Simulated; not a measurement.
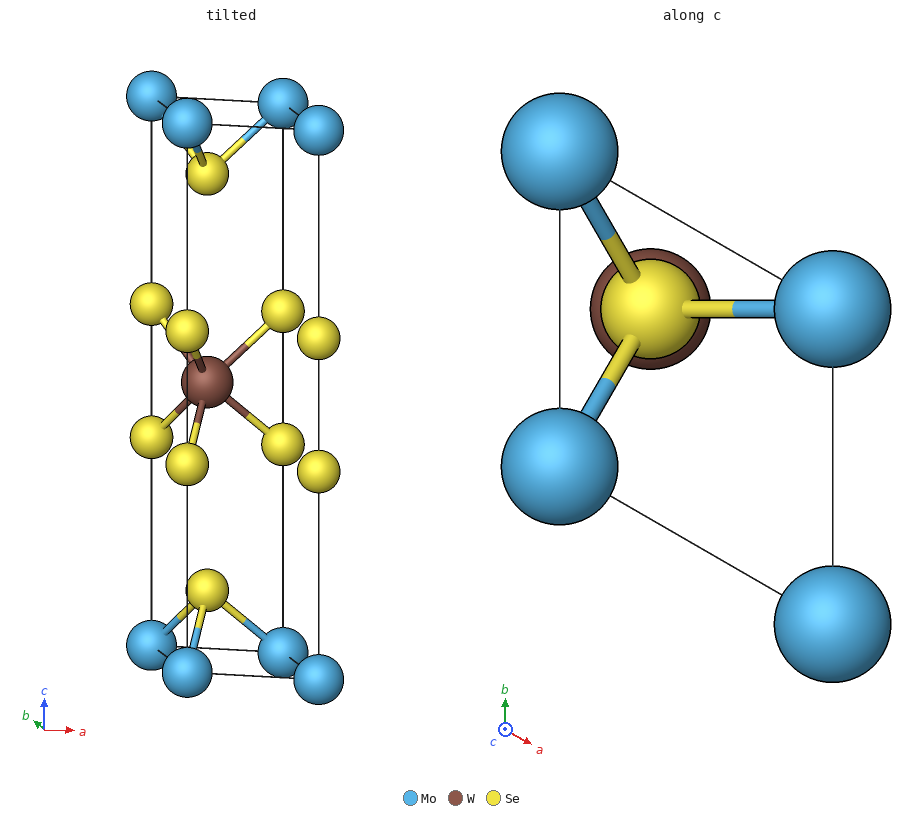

This ball-and-stick model is shown slightly off an axis and along the c axis. The outline marks the conventional unit cell. Cell: a = 3.32 Å, b = 3.32 Å, c = 13.70 Å, α = 90.00°, β = 90.00°, γ = 120.00°.

Its origin is a structure listed in the Materials Project. Earlier steps of the study may have refined or changed the cell and positions. The program was used for an electronic-structure calculation on it.

Q: Describe the arrangement of the atoms.

A: Chemical formula MoWSe$_{4}$. Symmetry: P-6m2 (No. 187), primitive hexagonal lattice. Cell content 1 Mo, 1 W, 4 Se; Z = 1. Mo is coordinated by six Se in a trigonal prismatic arrangement at about 2.5 Å. Each W atom is coordinated by six Se in a trigonal prismatic arrangement at about 2.5 Å. Se takes two kinds of site: 2g with three W in a trigonal pyramidal arrangement at about 2.5 Å; 2h with three Mo in a trigonal pyramidal arrangement at about 2.5 Å. Some metal-metal contacts may not be counted. The contacts within bonding distance build MoSe2 and WSe2 layers parallel to (001).

Electronic-structure method: unnamed code, DFT r2SCAN, scalar-relativistic, plane waves, PAW. Parameters: plane-wave cutoff 500 eV, a 9×9×2 mesh of k-points, Gaussian smearing of 0.02 eV, no spin polarisation.

Q: What is the band gap, if any?

A: A semiconductor at this level, with a gap of 1.16 eV, indirect.

Q: What does a Bader analysis give?

A: Mo +1.07 e; W +1.18 e; Se -0.59 to -0.54 e.

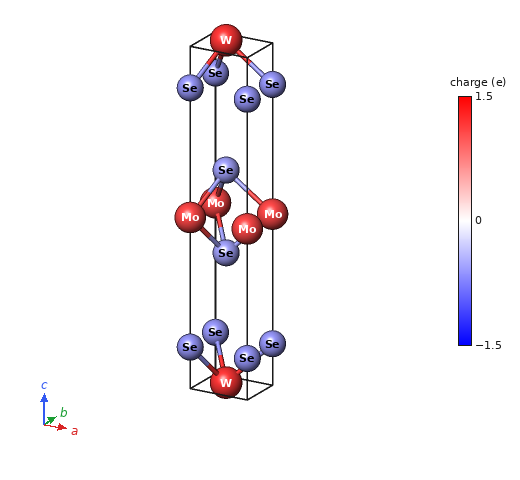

The atoms coloured by those charges. The run's cell of 6 atoms is drawn, so axes and origin can differ from the first picture.

Q: Are forces and stress small enough to call this relaxed?

A: Yes. All forces vanish to within 0.01 eV/Å. The pressure is 0.0 GPa, close to zero.

Run time: the r2SCAN single point behind this (6 atoms in its input) took 3 min (wall time) on one thread (processor not recorded). The program was a development build.
